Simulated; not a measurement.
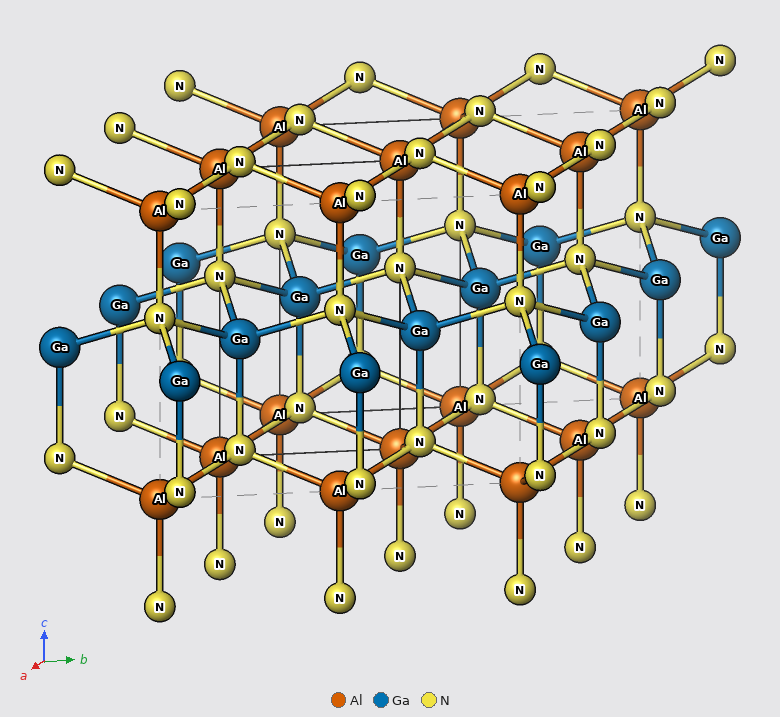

System AlGaN2 (space group P3m1, No. 156); source of the atomic positions: the geometry relaxed with DFT r2SCAN, scalar-relativistic, plane waves, PAW.

Bonds are taken as Al–N below 2.1 Å and Ga–N below 2.2 Å. Atoms with one bond or none are removed and atoms with two bonds are replaced by edges, until no such atom is left.

Q: What kind of net remains, and which atoms are its nodes?

A: A uninodal 4-connected, three-periodic net: Al, Ga and N are 4-connected nodes.

Q: Name the underlying net.

A: It is the lon net, known from lonsdaleite, wurtzite and tridymite.

Q: Is the net interpenetrated?

A: It is a single net, without interpenetration.

Q: Give the point symbol of each node (shortest cycle at each angle).

A: Al, Ga and N: 6⁶.

Q: How many nodes does the smallest cycle have?

A: Six.

Run time: the r2SCAN cell relaxation behind this (4 atoms in its input) needed 2.1 min (wall time) on one thread of Intel Xeon Platinum 8488C (Sapphire Rapids), with a peak memory of 0.61 GiB. The host was shared with other jobs. The program was a development build.
